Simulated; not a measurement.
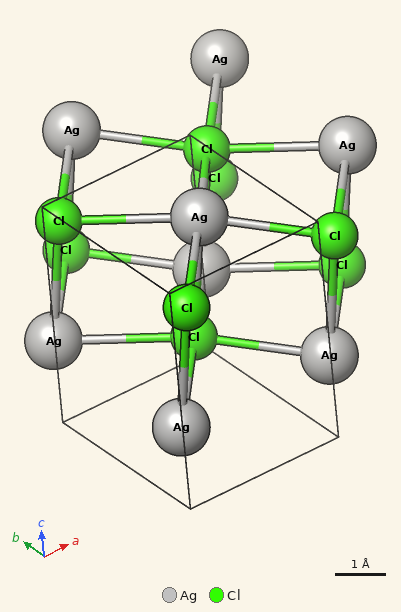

The starting point is a symmetric starting cell of AgCl. The picture is a ball-and-stick view of the cell of the calculation, repeated 2 × 2 × 1 with one cell outlined, seen from a free direction.

Method: DFT PBEsol, scalar-relativistic, plane waves, PAW. Set-up: plane-wave cutoff 420 eV; k-point mesh 8 × 8 × 6; occupations gaussian; smearing width 0.02 eV; no spin polarisation.

Now this is done to it. The cell is strained by −2.1 % along [2 0 −3], −4.2 % along b, −4.4 % along [3 0 1] (volume −10.3 %) and atoms are displaced by up to 0.31 Å (root mean square over those that move 0.24 Å) relative to the cell: Ag1 0.31 Å along +a, Cl3 0.14 Å along [−1 0 2]. No relaxation follows. The starting cell wasn't computed here and needn't be at equilibrium, so the pressure needn't be due to the change alone.

Input
```yaml
crystal:
  lattice:
    - [3.7769900286, 0.0, -0.03926879]
    - [0.0, 3.8366403362, 0.0]
    - [-0.5839180036, 0.0, 5.4292999752]
  atoms:
    - { symbol: Ag, position: [0.266031208, 0.25, 0.2154478289] }
    - { symbol: Ag, position: [0.733968792, 0.75, 0.7845521711] }
    - { symbol: Cl, position: [0.6973609095, 0.75, 0.2861561023] }
    - { symbol: Cl, position: [0.3026390905, 0.25, 0.7138438977] }
basis:
  ecutwfc: 420
kpoints:
  mp_grid: { grid: [8, 8, 6] }
hamiltonian:
  xc: pbesol
scf:
  occupations: { method: gaussian, width: 0.02 }
output:
  forces: true
  stress: true
  eigenvalues: true
  populations: true
```

**Predict the response.**

The pressure is 3.0 GPa (not all of it need come from the change, since the unchanged cell can be under pressure at this level too). The principal stresses (compression positive) are 5.0 GPa along b, 2.7 GPa along [3 0 1], 1.2 GPa along [1 0 −2]. The largest forces, 0.79 eV/Å, act on Cl3 and Cl4; on Cl3 it points along [3 0 −1]. The forces mostly point back along the displacements (cosine −0.78). Near-neighbour distances before and after: Ag–Cl 2.863 → 2.517 Å, Ag–Cl 2.897 → 2.709 Å, Ag–Cl 2.767 → 2.759 to 2.939 Å. The space group stays P2_1/m (No. 11).

Drawn alike, the variant:

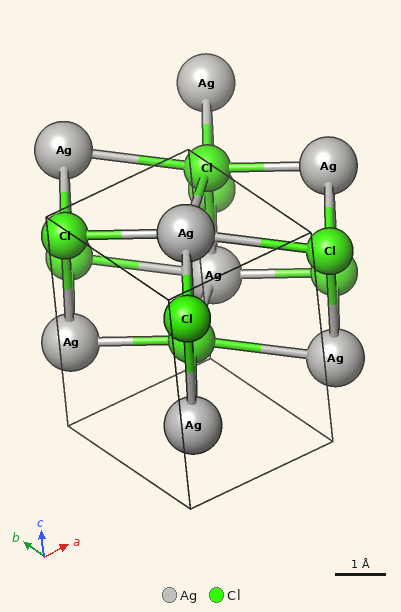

The PBEsol single point behind this (4 atoms in its input) took 12 s of wall time on one thread (processor not recorded). The program was a development build.
